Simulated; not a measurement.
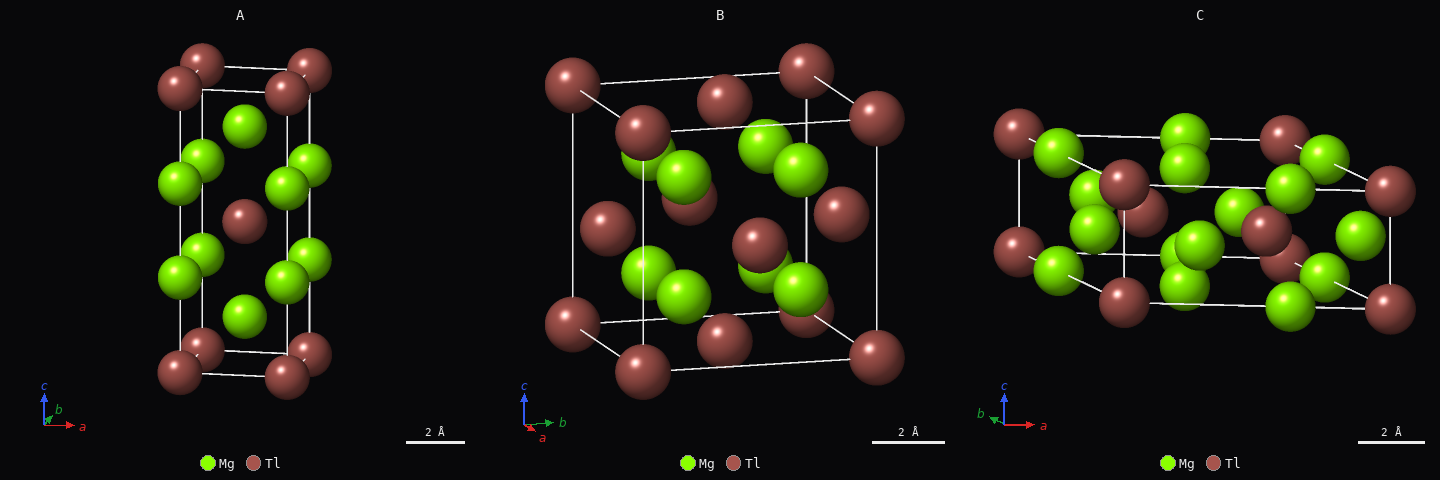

Three structures of Mg2Tl, each relaxed to rest (conventional cells in solid outline, small ones repeated, each panel with its own scale). Method: DFT PBE, scalar-relativistic, plane waves, PAW, without spin polarisation.

What are the structures shown?

A: 6 atoms a cell on a body-centred tetragonal lattice, I4/mmm; B: antifluorite, Fm-3m; C: 9 atoms a cell on a primitive hexagonal lattice, P-62m.

Which of these is lowest in energy, and how far above it do the others lie?

C, then A (+11 meV/atom) and B (+50 meV/atom), energies at zero smearing.

Collect the results in a table.

| panel | structure | E − E(lowest) (meV/atom) | volume (Å³/atom) | gap (eV) |
| --- | --- | --- | --- | --- |
| C | P-62m | 0 | 24.0 | metal |
| A | I4/mmm | 11 | 24.4 | metal |
| B | Fm-3m | 50 | 26.8 | metal |

Some of these may be structure types tried for this composition rather than known phases, and the most stable form need not be among them. Gaps are taken on the k-mesh or band path of each run.

Run times: 3 timed runs behind this (PBE cell relaxation; inputs of 3 to 9 atoms) took 4.3 s to 3.6 min of wall time each, on one thread of Arm Neoverse V1 or Arm Neoverse V2 (where recorded). Some hosts were shared, so the times are rough. The program was a development build.
